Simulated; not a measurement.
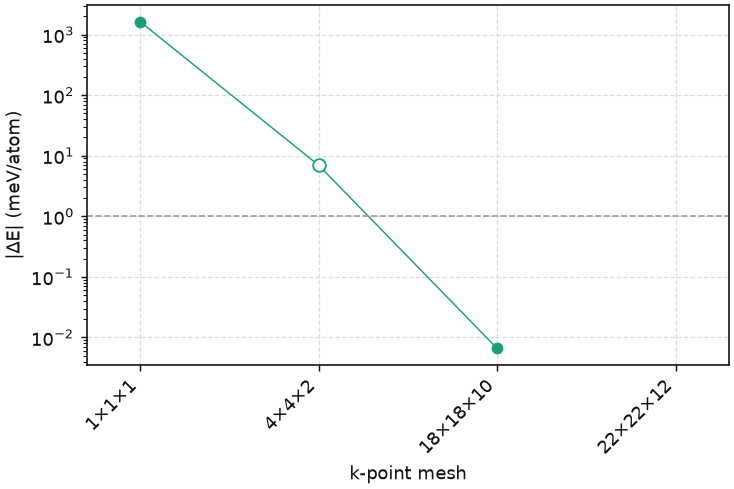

One cell, run at 4 values of the k-point mesh.
The run: Ti₂O (P-3m1, 3 atoms in the cell), by DFT PBEsol, scalar-relativistic, plane waves, PAW; cutoff 420 eV, Fermi–Dirac smearing of 0.15 eV.
ΔE is the free energy less its value at the densest setting, 22×22×12.
Dashed lines or grey bands mark the tolerance: 1 meV/atom.
On logarithmic panels, open markers lie below the reference value and filled ones above.

**What is enough for the free energy to 1 meV/atom?**

The free energy is within 1 meV/atom of the densest setting's value from 18×18×10 on. That rests on a single mesh and may be a chance crossing. It is off by 1600 meV/atom at 1×1×1 and 7 meV/atom at 4×4×2. The system is metallic at this level, and the Fermi surface makes the k-point sum converge slowly and unevenly.

Timing: 4 timed runs behind this (PBEsol phonon) took 1.5 s to 17 min of wall time each, on one thread of Arm Neoverse V2. The hosts were shared, so the times are rough. The program was a development build.
